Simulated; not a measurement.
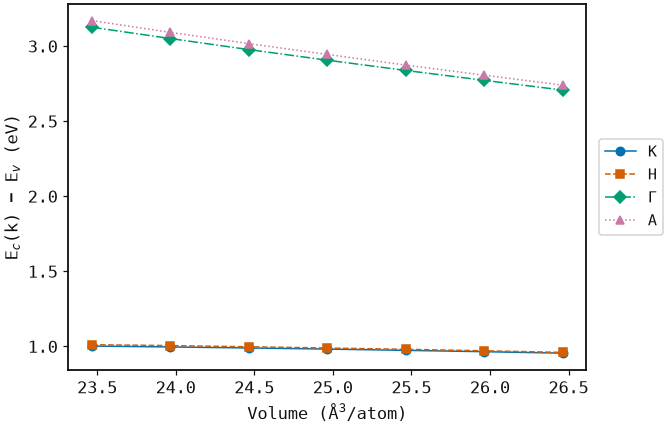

Lowest conduction level at each named k point, counted from the valence-band top at Γ.

System: MoTe2, space group P6_3/mmc, 6 atoms in the cell. The cell is scaled at fixed shape and fractional positions. At 24.96 Å³/atom, a = 3.518 Å, c = 13.974 Å (hexagonal axes). Method: revPBE, built-in PAW, no spin polarisation, no spin-orbit coupling, 9×9×2 k mesh, 420 eV cutoff.

Q: How does each level move from 23.47 Å³/atom to 26.46 Å³/atom?

A: K falls by 0.05 eV, H falls by 0.05 eV, Γ falls by 0.41 eV and A falls by 0.43 eV.

Q: What are the deformation potentials dE/d ln V?

A: Straight lines against ln V have slopes of −0.4 eV at K, −0.4 eV at H, −3.5 eV at Γ and −3.6 eV at A.

The values:
| volume | K (eV) | H (eV) | Γ (eV) | A (eV) |
| --- | --- | --- | --- | --- |
| 23.47 Å³/atom | 1.00 | 1.01 | 3.12 | 3.17 |
| 23.97 Å³/atom | 1.00 | 1.00 | 3.05 | 3.09 |
| 24.47 Å³/atom | 0.99 | 1.00 | 2.98 | 3.02 |
| 24.96 Å³/atom | 0.98 | 0.99 | 2.91 | 2.94 |
| 25.46 Å³/atom | 0.97 | 0.98 | 2.84 | 2.87 |
| 25.96 Å³/atom | 0.96 | 0.97 | 2.77 | 2.81 |
| 26.46 Å³/atom | 0.95 | 0.96 | 2.71 | 2.74 |

The smallest gap on the k mesh is 0.76, 0.77, 0.79, 0.80, 0.81, 0.82 and 0.83 eV in turn; it lies up to 0.24 eV under the lowest value plotted. Spin-orbit coupling is left out, which matters for Te and Mo. The PAW data sets were made with another functional. LDA, GGA and most meta-GGA functionals understate gaps. This functional lacks dispersion, which binds the layers, so the pressure across them comes out too large. A mesh with an odd division misses points of the zone boundary, where a smaller gap can lie.

Wall-clock times with 6 atoms in the input: revPBE single point (6 runs), 10 to 29 s each on 2 threads of Intel Xeon at 2.5 GHz (Skylake/Cascade Lake); revPBE band structure, 20 s on 2 threads of Arm Neoverse V2. Launch command: `dft run input.yaml --threads 2 --pin off --max-ram 5120MiB --backend cpu --events-out ev --progress --plain --runs-dir out`. Each time covers all that its run computed. The hosts were shared, so the times are rough. The program was a development build.
